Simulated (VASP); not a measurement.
# Electronic-structure run of Bi2Se3 (part 2 of 2)

Continued. System: Bi2Se3 (R-3m, 5 atoms in the cell). Method: Kohn-Sham DFT of a periodic cell, LDA, VASP PAW LDA potentials, recommended, no spin polarisation (VASP 6.6.1); cutoff 520 eV, 9×9×8 k-mesh, Gaussian smearing of 0.03 eV. The structure derives from an entry of the Crystallography Open Database.

Geometry of the input (Å; fractional positions):
```
2.0657  1.1926  9.5276
-2.0657  1.1926  9.5276
0.0000  -2.3853  9.5276
Bi 0.4003  0.4003  0.4003
Bi 0.5997  0.5997  0.5997
Se 0.0000  0.0000  0.0000
Se 0.2115  0.2115  0.2115
Se 0.7885  0.7885  0.7885
```

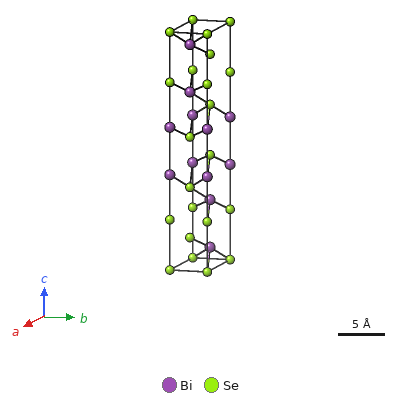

Fig. 1: The input geometry (ball-and-stick view of the cell 3 times as large as that of the calculation, set on its symmetry axes, seen at an oblique angle). An atom can appear more than once, as a periodic image.

## Parts of OUTCAR, continued
```
  ion indices of the primitive-cell ions
   primitive index   ion index
                 1           1
                 2           2
                 3           3
                 4           4
                 5           5

----------------------------------------------------------------------------------------

 KPOINTS: Automatic mesh

Automatic generation of k-mesh.
 Grid dimensions read from file:
 generate k-points for:    9    9    8

 Generating k-lattice:

  Cartesian coordinates                     Fractional coordinates (reciprocal lattice)
     0.026894258  0.015527407  0.003887347     0.111111111  0.000000000 -0.000000000
    -0.026894258  0.015527407  0.003887347     0.000000000  0.111111111 -0.000000000
     0.000000000 -0.034936666  0.004373266    -0.000000000 -0.000000000  0.125000000

  Length of vectors
     0.031297172  0.031297172  0.035209318

  Shift w.r.t. Gamma in fractional coordinates (k-lattice)
     0.000000000  0.000000000  0.000000000

 -----------------------------------------------------------------------------
|                                                                             |
|           W    W    AA    RRRRR   N    N  II  N    N   GGGG   !!!           |
|           W    W   A  A   R    R  NN   N  II  NN   N  G    G  !!!           |
|           W    W  A    A  R    R  N N  N  II  N N  N  G       !!!           |
|           W WW W  AAAAAA  RRRRR   N  N N  II  N  N N  G  GGG   !            |
|           WW  WW  A    A  R   R   N   NN  II  N   NN  G    G                |
|           W    W  A    A  R    R  N    N  II  N    N   GGGG   !!!           |
|                                                                             |
|     Your reciprocal lattice and k-lattice belong to different lattice       |
|     classes:                                                                |
|                                                                             |
|        The reciprocal lattice is rhombohedral (trigonal),                   |
|        whereas your k-lattice is base-centered monoclinic.                  |
|                                                                             |
|     Results are often still useful ...                                      |
|                                                                             |
 -----------------------------------------------------------------------------

 WARNING: IBZKPT: internal override: KBLOWUP is changed to .FALSE.
      ... skipping the blow-up phase ...

 Subroutine IBZKPT returns following result:
 ===========================================

 Found    185 irreducible k-points:

 Following reciprocal coordinates:
            Coordinates               Weight
  0.000000  0.000000  0.000000      1.000000
  0.111111  0.000000  0.000000      4.000000
  0.222222 -0.000000 -0.000000      4.000000
  0.333333 -0.000000  0.000000      4.000000
  0.444444 -0.000000 -0.000000      4.000000
  0.111111  0.111111  0.000000      2.000000
  0.222222  0.111111  0.000000      4.000000
  0.333333  0.111111  0.000000      4.000000
  0.444444  0.111111 -0.000000      4.000000
 -0.444444  0.111111  0.000000      4.000000
 -0.333333  0.111111  0.000000      4.000000
 -0.222222  0.111111  0.000000      4.000000
 -0.111111  0.111111  0.000000      2.000000
  0.222222  0.222222 -0.000000      2.000000
  0.333333  0.222222 -0.000000      4.000000
  0.444444  0.222222 -0.000000      4.000000
 -0.444444  0.222222  0.000000      4.000000
 -0.333333  0.222222 -0.000000      4.000000
 -0.222222  0.222222  0.000000      2.000000
  0.333333  0.333333  0.000000      2.000000
  0.444444  0.333333  0.000000      4.000000
 -0.444444  0.333333  0.000000      4.000000
 -0.333333  0.333333  0.000000      2.000000
  0.444444  0.444444 -0.000000      2.000000
 [... further k-points ...]
   k-points           NKPTS =    185   k-points in BZ     NKDIM =    185   number of bands    NBANDS=     28
   number of dos      NEDOS =    301   number of ions     NIONS =      5
   total plane-waves  NPLWV = 512000
   dimension x,y,z NGX =    80 NGY =   80 NGZ =   80
   dimension x,y,z NGXF=   160 NGYF=  160 NGZF=  160
   ions per type =               2   3
   NGX,Y,Z   is equivalent  to a cutoff of  13.54, 13.54, 13.54 a.u.
   NGXF,Y,Z  is equivalent  to a cutoff of  27.08, 27.08, 27.08 a.u.
 SYSTEM =  Bi2Se3
   PREC   = accura    normal or accurate (medium, high low for compatibility)
   ISTART =      0    job   : 0-new  1-cont  2-samecut
   ICHARG =      2    charge: 1-file 2-atom 10-const
   ISPIN  =      1    spin polarized calculation?
   LNONCOLLINEAR =      F non collinear calculations
   LSORBIT =      F    spin-orbit coupling
   LASPH  =      T    aspherical Exc in radial PAW
   ENCUT  =  520.0 eV  38.22 Ry    6.18 a.u.  18.26 18.26 18.26*2*pi/ulx,y,z
   NELM   =     80;   NELMIN=  2; NELMDL= -5     # of ELM steps
   EDIFF  = 0.1E-05   stopping-criterion for ELM
   LREAL  =      F    real-space projection
   EDIFFG = 0.1E-04   stopping-criterion for IOM
   NSW    =      0    number of steps for IOM
   IBRION =     -1    ionic relax: 0-MD 1-quasi-New 2-CG
   NFREE  =      0    steps in history (QN), initial steepest desc. (CG)
   ISIF   =      2    stress and relaxation
   ISYM   =      2    0-nonsym 1-usesym 2-fastsym
   POTIM  = 0.5000    time-step for ionic-motion
   TEBEG  =    0.0;   TEEND  =   0.0 temperature during run
   PSTRESS=    0.0 pullay stress
   NELECT =      48.0000    total number of electrons
   NUPDOWN=      -1.0000    fix difference up-down
   EMIN   =  10.00;   EMAX   =-10.00  energy-range for DOS
   EFERMI =   0.00;   METHOD = LEGACY
   ISMEAR =     0;   SIGMA  =   0.03  broadening in eV -4-tet -1-fermi 0-gaus
   EFERMI_NEDOS =   21; number of points for ismear=-14 and -15
   IALGO  =     68    algorithm
   IMIX   =      4    mixing-type and parameters
     AMIX     =   0.40;   BMIX     =  1.00
     AMIX_MAG =   1.60;   BMIX_MAG =  1.00
  volume/ion in A,a.u.               =      28.17       190.08
  Fermi-wavevector in a.u.,A,eV,Ry     =   1.143542  2.160981 17.792180  1.307688
  Thomas-Fermi vector in A             =   2.280237
   LORBIT       =      0    0 simple, 1 ext, 2 COOP (PROOUT), +10 PAW based schemes
   GGA     = CA    functional components
   LHFCALC =     F    Hartree Fock is set to
   AEXX    =    0.0000 exact exchange contribution
   IVDW    =     0    specifies the selected vdW correction
   LEPSILON=     F    determine dielectric tensor
   LRPA    =     F    only Hartree local field effects (RPA)
 non-spin polarized calculation
 RMM-DIIS sequential band-by-band and
 Gauss-broadening in eV      SIGMA  =   0.03
  energy-cutoff  :      520.00
  volume of cell :      140.83
 maximum number of plane-waves:      3839
 NGX is ok and might be reduce to    80
   NGX = 37   NGY = 37   NGZ = 37

 number of electron      48.0000004 magnetization

 Free energy of the ion-electron system (eV)
  ---------------------------------------------------
  ext. energy  EPLUGINS =         0.00000000
  ---------------------------------------------------
  free energy    TOTEN  =       -23.40733352 eV

  energy without entropy =      -23.40731779  energy(sigma->0) =      -23.40732566

 E-fermi :   4.9986     XC(G=0):  -9.8344     alpha+bet :-10.2495

 val. band max:        4.9657196796   @ k =   0.0000   0.0000   0.0000
 cond. band min:       5.0314573386   @ k =   0.0000   0.0000   0.0000
 fundamental gap:      0.0657376590
 Fermi energy:         4.9985885097

 k-point     1 :       0.0000    0.0000    0.0000
  band No.  band energies     occupation
      1     -18.1225      2.00000
      2     -18.1225      2.00000
      3     -18.1203      2.00000
      4     -18.1203      2.00000
      5     -18.1086      2.00000
      6     -18.1058      2.00000
      7     -18.0989      2.00000
      8     -18.0989      2.00000
      9     -18.0955      2.00000
     10     -18.0955      2.00000
     11      -9.5795      2.00000
     12      -8.7938      2.00000
     13      -7.9850      2.00000
     14      -4.6702      2.00000
     15      -3.8783      2.00000
     16       2.6855      2.00000
     17       2.7813      2.00000
     18       3.0368      2.00000
     19       3.0368      2.00000
     20       3.1049      2.00000
     21       3.1049      2.00000
     22       3.7375      2.00000
     23       3.7375      2.00000
     24       4.9657      1.87873
     25       5.0315      0.12127
     26       6.2446      0.00000
     27       6.2447      0.00000
     28       7.0046      0.00000

 k-point     2 :       0.1111    0.0000    0.0000
  band No.  band energies     occupation
      1     -18.1245      2.00000
      2     -18.1219      2.00000
      3     -18.1197      2.00000
      4     -18.1175      2.00000
      5     -18.1068      2.00000
      6     -18.1041      2.00000
      7     -18.1003      2.00000
      8     -18.0990      2.00000
      9     -18.0970      2.00000
     10     -18.0953      2.00000
     11      -9.4659      2.00000
     12      -8.6976      2.00000
     13      -7.9161      2.00000
     14      -4.7382      2.00000
     15      -4.0063      2.00000
     16       1.9662      2.00000
     17       2.0708      2.00000
     18       2.6108      2.00000
     19       2.7396      2.00000
     20       3.2486      2.00000
     21       3.5215      2.00000
     22       3.5657      2.00000
     23       3.8770      2.00000
     24       4.2854      2.00000
     25       5.8945      0.00000
     26       6.6126      0.00000
     27       6.6467      0.00000
     28       7.0765      0.00000

 k-point     3 :       0.2222   -0.0000   -0.0000
  band No.  band energies     occupation
      1     -18.1304      2.00000
      2     -18.1268      2.00000
      3     -18.1135      2.00000
      4     -18.1113      2.00000
      5     -18.1064      2.00000
      6     -18.1018      2.00000
      7     -18.1002      2.00000
      8     -18.0979      2.00000
      9     -18.0965      2.00000
     10     -18.0942      2.00000
     11      -9.1332      2.00000
     12      -8.4288      2.00000
     13      -7.7331      2.00000
     14      -4.9910      2.00000
     15      -4.3704      2.00000
     16       1.0120      2.00000
     17       1.3751      2.00000
     18       1.8298      2.00000
     19       2.1466      2.00000
     20       2.7236      2.00000
     21       3.2458      2.00000
     22       3.6670      2.00000
     23       3.8087      2.00000
     24       4.3954      2.00000
     25       6.1467      0.00000
     26       6.7090      0.00000
     27       7.0496      0.00000
     28       7.4745      0.00000

 k-point     4 :       0.3333   -0.0000    0.0000
  band No.  band energies     occupation
      1     -18.1382      2.00000
      2     -18.1331      2.00000
      3     -18.1102      2.00000
      4     -18.1101      2.00000
      5     -18.1068      2.00000
      6     -18.1052      2.00000
      7     -18.0938      2.00000
      8     -18.0927      2.00000
      9     -18.0905      2.00000
     10     -18.0902      2.00000
     11      -8.6134      2.00000
     12      -8.0650      2.00000
     13      -7.5210      2.00000
     14      -5.4581      2.00000
     15      -4.8757      2.00000
     16       0.0265      2.00000
     17       1.1542      2.00000
     18       1.4907      2.00000
     19       1.7873      2.00000
     20       2.2335      2.00000
     21       2.4645      2.00000
     22       3.4483      2.00000
     23       3.7096      2.00000
     24       4.3696      2.00000
     25       5.8765      0.00000
     26       6.9106      0.00000
     27       7.2080      0.00000
     28       7.9393      0.00000

 k-point     5 :       0.4444   -0.0000   -0.0000
  band No.  band energies     occupation
      1     -18.1435      2.00000
      2     -18.1374      2.00000
      3     -18.1125      2.00000
      4     -18.1100      2.00000
      5     -18.1074      2.00000
      6     -18.1053      2.00000
      7     -18.0895      2.00000
      8     -18.0877      2.00000
      9     -18.0863      2.00000
     10     -18.0858      2.00000
     11      -7.9987      2.00000
     12      -7.7829      2.00000
     13      -7.5192      2.00000
     14      -5.8231      2.00000
     15      -5.3625      2.00000
     16      -0.5316      2.00000
     17       1.2649      2.00000
     18       1.4732      2.00000
     19       1.5957      2.00000
     20       1.9477      2.00000
     21       1.9644      2.00000
     22       2.8323      2.00000
     23       3.7081      2.00000
     24       4.3863      2.00000
     25       5.6992      0.00000
     26       6.7702      0.00000
     27       7.7591      0.00000
     28       7.9880      0.00000

 [... the levels of 18 k-points are left out ...]

 k-point    24 :       0.4444    0.4444   -0.0000
  band No.  band energies     occupation
      1     -18.1434      2.00000
      2     -18.1376      2.00000
      3     -18.1125      2.00000
      4     -18.1101      2.00000
      5     -18.1075      2.00000
      6     -18.1052      2.00000
      7     -18.0894      2.00000
      8     -18.0877      2.00000
      9     -18.0863      2.00000
     10     -18.0860      2.00000
     11      -8.0126      2.00000
     12      -7.7088      2.00000
     13      -7.5837      2.00000
     14      -5.8619      2.00000
     15      -5.3119      2.00000
     16      -0.3114      2.00000
     17       0.7005      2.00000
     18       1.0807      2.00000
     19       1.4132      2.00000
     20       2.4134      2.00000
     21       2.9581      2.00000
     22       3.0603      2.00000
     23       3.2737      2.00000
     24       3.7881      2.00000
     25       6.2959      0.00000
     26       6.9379      0.00000
     27       7.4369      0.00000
     28       7.8733      0.00000

 [... further k-points ...]

------------------------ aborting loop because EDIFF is reached ----------------------------------------

  FORCE on cell =-STRESS in cart. coord.  units (eV):
  Direction    XX          YY          ZZ          XY          YZ          ZX
  --------------------------------------------------------------------------------------
  -------------------------------------------------------------------------------------
  Total       -1.1940468     -1.1940468     -1.3339250      0.0000000      0.0000000      0.0000000
  in kB      -13.5838404    -13.5838404    -15.1751376      0.0000000      0.0000000      0.0000000
  external PRESSURE =     -14.1142728 kB  Pullay stress =       0.0000000 kB

 VOLUME and BASIS-vectors are now :
 -----------------------------------------------------------------------------
  energy-cutoff  :      520.00
  volume of cell :      140.83
      direct lattice vectors                 reciprocal lattice vectors
     2.065703224  1.192634312  9.527585870     0.242048322  0.139746664  0.034986127
    -2.065703224  1.192634312  9.527585870    -0.242048322  0.139746664  0.034986127
     0.000000000 -2.385268625  9.527585870     0.000000000 -0.279493328  0.034986127

 POSITION                                       TOTAL-FORCE (eV/Angst)
 -----------------------------------------------------------------------------------
      0.00000     -0.00000     11.44141         0.000000     -0.000000      0.031507
      0.00000     -0.00000     17.14135         0.000000      0.000000     -0.031507
      0.00000      0.00000      0.00000         0.000000     -0.000000      0.000000
      0.00000     -0.00000      6.04386         0.000000     -0.000000      0.060157
      0.00000     -0.00000     22.53890         0.000000      0.000000     -0.060157
 -----------------------------------------------------------------------------------
    total drift:                                0.000000     -0.000000      0.000000

  FREE ENERGIE OF THE ION-ELECTRON SYSTEM (eV)
  ---------------------------------------------------
  free  energy   TOTEN  =       -23.4073335211 eV

  energy  without entropy=      -23.4073177931  energy(sigma->0) =      -23.40732566
```

## CONTCAR
```
Bi2Se3
   1.00000000000000
     2.0657032238999999    1.1926343123000001    9.5275858699999993
    -2.0657032238999999    1.1926343123000001    9.5275858699999993
     0.0000000000000000   -2.3852686248000001    9.5275858699999993
  Bi              Se
     2     3
Direct
     0.4002905472867084    0.4002905472867084    0.4002905472867084
     0.5997094527132916    0.5997094527132916    0.5997094527132916
     0.0000000000000000    0.0000000000000000    0.0000000000000000
     0.2114513455103761    0.2114513455103761    0.2114513455103761
     0.7885486544896239    0.7885486544896239    0.7885486544896239

  0.00000000E+00  0.00000000E+00  0.00000000E+00
  0.00000000E+00  0.00000000E+00  0.00000000E+00
  0.00000000E+00  0.00000000E+00  0.00000000E+00
  0.00000000E+00  0.00000000E+00  0.00000000E+00
  0.00000000E+00  0.00000000E+00  0.00000000E+00
```

## Summary

| quantity | value |
| --- | --- |
| outcome | converged |
| space group (tolerance 0.01 Å) | R-3m (166) |
| electrons treated | 48 |
| free energy | −23.4073 eV |
| gap on the k-point mesh | 0.07 eV |
| gap on the band path | 0.07 eV |
| pressure | −1.41 GPa |
| largest force (length of the vector) | 0.060 eV/Å |
| hardware | 2 threads of AMD EPYC (Zen 5), 192 GiB of memory available, shared host |
| wall time | 54 min (CPU time 1.8 h) |
| peak memory | 1.4 GiB |

## Remarks

Spin–orbit coupling is left out, which matters for Bi.
